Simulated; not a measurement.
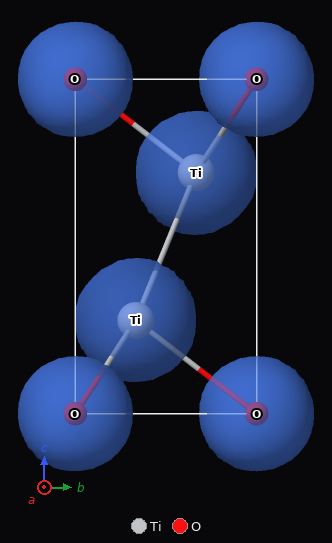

Figure 1: Ti$_{2}$O. Isosurface of the valence electron density at 0.8 e/Å³ (blue), seen along the a axis. Sticks mark near contacts.

Space group P-3m1; not relaxed (largest force 1.4 eV/Å); computed pressure about 7 GPa in this cell.

Theory: Kohn-Sham DFT of a periodic cell, PBEsol, built-in PAW.

The density is the valence pseudo-density of a PAW calculation; it isn't the true density close to the nuclei.

### What does this surface tell about the bonding?

At this value the density breaks into separate islands; it holds about 70 % of the electrons treated as valence (semicore included). It bridges none of the near contacts. It is pinched off along the sampled Ti–O (2.13 Å), Ti–Ti (2.67 Å) and Ti–Ti (2.92 Å) contacts. On the grid the lowest density along these lines, outside the cores, is 0.44 e/Å³ (Ti–O, 2.13 Å), 0.27 e/Å³ (Ti–Ti, 2.67 Å) and 0.2 e/Å³ (Ti–Ti, 2.92 Å).

### Does the calculation make it a metal, or give it a gap?

It has no gap at the Fermi level in this calculation; for some compounds with open d or f shells that is a failure of the functional, or of the magnetic order tried, and not a property.

Time and hardware: the PBEsol band structure behind this (3 atoms in its input) took 4.6 s (wall time) on 2 threads of Intel Xeon at 2.5 GHz (Skylake/Cascade Lake), with a peak memory of 0.36 GiB. The host was shared, so the time is rough. The program was a development build.
